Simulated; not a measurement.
## MgS: GW calculation

- system: MgS (2 atoms in the cell)
- method: DFT, PBE, plane waves, PAW, no spin polarisation

The structure derives from an entry of the Crystallography Open Database. The geometry comes from this level: r2SCAN. It belongs to a series of runs on one base structure; here: G0W0 settings.

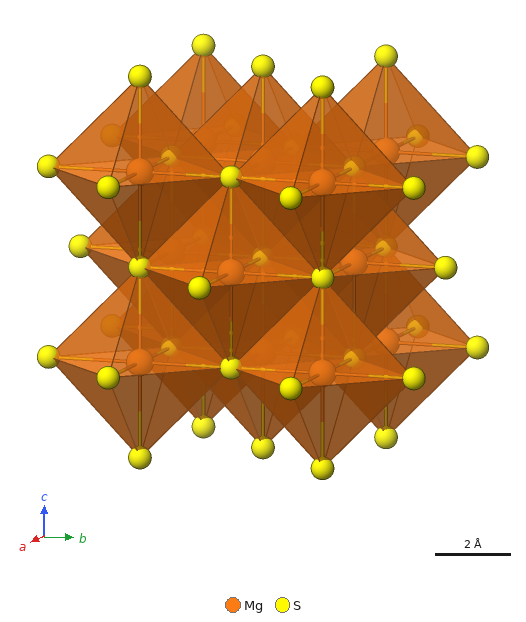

Fig. 1: The structure as given in the input (polyhedral view of the cell 4 times as large as that of the calculation, set on its symmetry axes, seen slightly off an axis; polyhedra are completed across the faces of the cell). An atom can appear more than once, as a periodic image.

**The input**
```yaml
crystal:
  lattice:
    - [0.0, 2.6015177399, 2.6015177399]
    - [2.6015177399, 0.0, 2.6015177399]
    - [2.6015177399, 2.6015177399, 0.0]
  atoms:
    - { symbol: Mg, position: [0.0, 0.0, 0.0] }
    - { symbol: S, position: [0.5, 0.5, 0.5] }
kpoints:
  mp_grid: { grid: [4, 4, 4] }
hamiltonian:
  xc: pbe
scf:
  occupations: { method: fixed }
gw:
  n_empty_bands: 45
  ecut_chi: 120
  qp_bands: [v1, c1]
  qp_kpoints: band_edges
  screening: { model: contour_deformation }
```

Run on 4 threads of Arm Neoverse V2, 24 GiB of memory available, shared host.

Run as:
```bash
dft run input.yaml --threads 4 --pin off --max-ram 3686MiB --backend cpu --events-out ev --progress --plain --runs-dir out
```

**Log**
```
Engine: dft, aarch64-unknown-linux-gnu
Pseudopotentials: kind: paw
Pseudopotential: Mg, paw, valence charge 10, recommended cutoff 420 eV (normal), Mg.paw
Pseudopotential: S, paw, valence charge 6, recommended cutoff 420 eV (normal), S.paw
Functional definition: PBE
  parameter kappa = 0.804
  parameter beta = 0.06672455060314922
  exchange = pbe_x(kappa = kappa, mu = beta*pi^2/3)
  correlation = pbe_c(beta = beta)
Crystal: 2 atoms, lattice volume = 35.214 Å³
Basis set: ecut = 420 eV, 701 PW (Γ)
Bands: 12, of which v1, the nominal top of the filled ones, is band 8 counted from 1 (7 counted from 0)
Symmetry: 48 space group operations
Space group: Fm-3m (ITA 225), of the structure as read, at distance tolerance 3.3e-5 Å
k-points: 8 of 64
Non-local potential: Mg, projectors of the file, l = 0: 3, l = 1: 2, l = 2: 1
Non-local potential: S, projectors of the file, l = 0: 2, l = 1: 2, l = 2: 2
PAW form: soft (Blöchl's): semilocal exchange-correlation on the pseudo side does not see the compensation charge
PAW one-centre angular grid: Mg, 110 points (default); XC on 64 Gauss nodes
PAW one-centre angular grid: S, 110 points (default); XC on 64 Gauss nodes
Initial density: superposition of atomic densities (neutral atoms: chi_scale 0, normalization atom), corrected by the library's trained network
Initial wavefunctions: pseudopotential atomic-orbital guess
Functional: x = pbe(κ = 0.804, μ = 0.2195149727645171), c = pbe(β = 0.06672455060314922)
SCF iter   1: F=—  HF=-2828.699810 eV  |F-HF|=—  |Δ(HF+E_count)|=         —  Δρ=1.25e-3  dr2=9.26e-4  ethr=1.77e-3  ⟨swp⟩=5.2  Hψ=520  notcnv=0  defer=6
preconditioner: auto → none  [insulator: Δε(μ)=2.783 eV  Ē_g=11.723 eV  n_scr=8 (ndim 8)  ℏωp=17.7 eV  f_vac=0.000  ε∞_Penn≈3.3]
SCF iter   2: F=—  HF=-2828.699273 eV  |F-HF|=—  |Δ(HF+E_count)|=   5.38e-4  Δρ=4.80e-4  dr2=1.12e-4  ethr=5.79e-6  ⟨swp⟩=2.0  Hψ=212  notcnv=0  defer=13
SCF iter   3: F=—  HF=-2828.699242 eV  |F-HF|=—  |Δ(HF+E_count)|=   3.02e-5  Δρ=1.44e-4  dr2=6.91e-6  ethr=7.01e-7  ⟨swp⟩=2.0  Hψ=122  notcnv=0  defer=10
SCF iter   4: F=—  HF=-2828.699263 eV  |F-HF|=—  |Δ(HF+E_count)|=   2.08e-5  Δρ=7.17e-5  dr2=2.78e-6  ethr=4.32e-8  ⟨swp⟩=2.0  Hψ=128  notcnv=0  defer=1
SCF iter   5: F=—  HF=-2828.699263 eV  |F-HF|=—  |Δ(HF+E_count)|=   4.95e-7  Δρ=4.14e-5  dr2=9.69e-7  ethr=1.74e-8  ⟨swp⟩=1.0  Hψ=96  notcnv=0  defer=1
SCF iter   6: F=—  HF=-2828.699262 eV  |F-HF|=—  |Δ(HF+E_count)|=   2.75e-7  Δρ=1.63e-5  dr2=1.53e-7  ethr=6.06e-9  ⟨swp⟩=2.0  Hψ=115  notcnv=0  defer=1
SCF iter   7: F=-2828.699262 eV  HF=-2828.699262 eV  |F-HF|=5.25e-9  |Δ(HF+E_count)|=   4.93e-8  Δρ=3.56e-6  dr2=7.43e-9  ethr=6.25e-10  ⟨swp⟩=4.4  Hψ=359  notcnv=0
SCF 1 converged in 7 iterations: F = -2828.699262 eV  dr2 = 7.43e-9
  greatest PAW one-centre occupation: 1.000 electrons in one spin orbital (limit 2), on the Mg atom at site 0 (counted from 0), in its partial waves of l = 0
NSCF: frozen V_eff on 8 k-points
G₀W₀ screening: q 1/8
G₀W₀ screening: q 2/8 (q-point 5)
G₀W₀ screening: q 3/8 (q-point 6)
G₀W₀ screening: q 4/8 (q-point 2)
G₀W₀ screening: q 5/8 (q-point 4)
G₀W₀ screening: q 6/8 (q-point 8)
G₀W₀ screening: q 7/8 (q-point 3)
G₀W₀ screening: q 8/8 (q-point 7)
G₀W₀ self-energy: k 1/5
G₀W₀ self-energy: k 2/5
G₀W₀ self-energy: k 3/5
G₀W₀ self-energy: k 4/5
G₀W₀ self-energy: k 5/5
NSCF: frozen V_eff on 1 k-points
SCF converged after 7 iterations
Free energy (F): -2828.699262 eV
Harris-Foulkes:  -2828.699262 eV  (|F-HF|=5.25e-9)
Internal energy: -2828.699262 eV  (E = F + TS)
E sigma→0 (E₀):  -2828.699262 eV
Fermi energy:    6.419075 eV
--- Per-component energies (eV) ---
  E_band       = -331.740629
  E_kinetic    = 185.571581
  E_local      = -1665.968930  (includes V_loc(G=0)·N_el)
  E_nonlocal   = 123.357055
  E_hartree    = 593.043014
  E_xc         = -127.814624
  E_vxc        = -127.124968  (∫ρ·V_xc dr)
  E_paw        = -893.094274  (= ΣΔE_a)
  E_vpaw       = -33.661071  (= ΣTr[D̂ρ^β])
  E_aug_tail   = -0.000002  (compensation charges beyond the density's cutoff)
  E_ewald      = -1043.793083
  E_smearing   = -0.000000  (= −TS)
  E_closure    = -0.000000  (closes the sum)
  Σ components = -2828.699262   (vs F -2828.699262, Δ=0.00e0)
--- Band table (eV; the first three rows and the last of 8) ---
  k-point 0: bands = ["-68.3523", "-35.1039", "-35.1039", "-35.1039", "-6.2488", "6.4191", "6.4191", "6.4191", "10.1314", "14.3174", "14.3174", "14.3174"]
  k-point 1: bands = ["-68.3522", "-35.1072", "-35.1043", "-35.1043", "-5.6843", "3.6083", "6.0967", "6.0967", "11.3687", "14.1931", "14.1931", "14.7024"]
  k-point 2: bands = ["-68.3520", "-35.1104", "-35.1048", "-35.1048", "-4.9312", "1.5810", "5.8276", "5.8276", "10.9517", "13.2907", "13.2907", "16.5361"]
  k-point 7: bands = ["-68.3519", "-35.1080", "-35.1080", "-35.1064", "-4.5193", "3.1898", "3.1898", "4.0563", "11.6555", "14.3404", "14.3404", "14.4600"]
--- G₀W₀: contour deformation, 6 samples at zero and on the imaginary axis and 1 off it, 64 q-points, 45 empty bands' worth ---
  eigenvalues of the whole cell's RPA ε∞ on this k-mesh (on a slab, of 1 + 4πα/V) = 6.1134, 6.1134, 6.1134; static W/v taken at q = 0 is 0.163574
  bands read: the sum over 53 bands ends inside a degenerate multiplet in 3 slots, whose members it reads at an even weight; the widest, k=1: bands 53 to 54 (counted from 1) at 1/2 each
  gw.qp_kpoints: band_edges: 5 of 8 stored k-points solved, in 1 pass; an edge of the gap read off the rows below is read off those points alone
    valence top: of the k-points left out ik 5 came nearest to being solved in a further pass, in band 8 (counted from 1, as in the quasiparticle table): it holds the edge there only if its correction is more favourable than any solved in that band by at least 0.631 eV; those differ by 0.178 eV
    conduction bottom: of the k-points left out ik 3 came nearest to being solved in a further pass, in band 9 (counted from 1, as in the quasiparticle table): it holds the edge there only if its correction is more favourable than any solved in that band by at least 2.135 eV; those differ by 0.108 eV
    ik  band        ε_KS         Σx   Σc(E_QP)       V_xc       Z   E_QP_lin       E_QP  E_QP is
     0     8      6.4191   -18.5075     2.3567   -15.5068  0.7743     5.7708     5.7750  root
     0     9     10.1314    -8.3353    -4.0355   -13.0298  0.8030    10.7946    10.7904  root
     1     8      6.0967   -18.2299     2.4218   -15.1287  0.7729     5.4123     5.4173  root
     1     9     11.3687    -6.7611    -4.0760   -11.4550  0.8030    11.9905    11.9866  root
     2     8      5.8276   -18.0841     2.5019   -14.8710  0.7713     5.1106     5.1163  root
     2     9     10.9517    -6.0702    -3.9319   -10.5527  0.8077    11.5052    11.5023  root
     4     8      5.2140   -17.8080     2.6415   -14.3938  0.7681     4.4340     4.4413  root
     4     9     10.8094    -6.1831    -3.9469   -10.7863  0.8060    11.4701    11.4658  root
     6     8      4.7356   -17.7433     2.7926   -14.1289  0.7645     3.9049     3.9139  root
     6     9      9.1851    -6.7504    -3.6912   -11.0826  0.8096     9.8297     9.8261  root
```

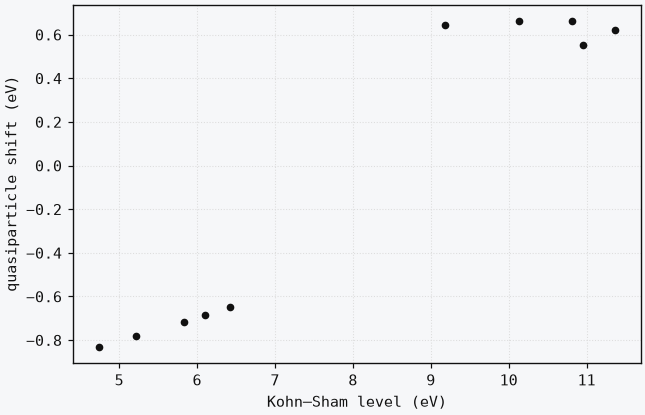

Fig. 2: Quasiparticle corrections (linearised) against the Kohn–Sham levels, for the bands and k-points computed. On this mesh the gap goes from 2.77 to 4.05 eV.

**Summary**

- outcome: converged
- space group (tolerance 0.01 Å): Fm-3m (225)
- electrons treated: 16
- free energy: −2828.6993 eV
- Fermi energy: 6.419 eV
- gap on the k-point mesh: 2.77 eV
- quasiparticle gap on the mesh: 4.05 eV
- wall time: 1.1 s (CPU time 3.3 s)
- peak memory: 0.27 GiB

**Remarks**

Settings noted for this run: G0W0 settings. The GW levels are not extrapolated in basis or mesh.
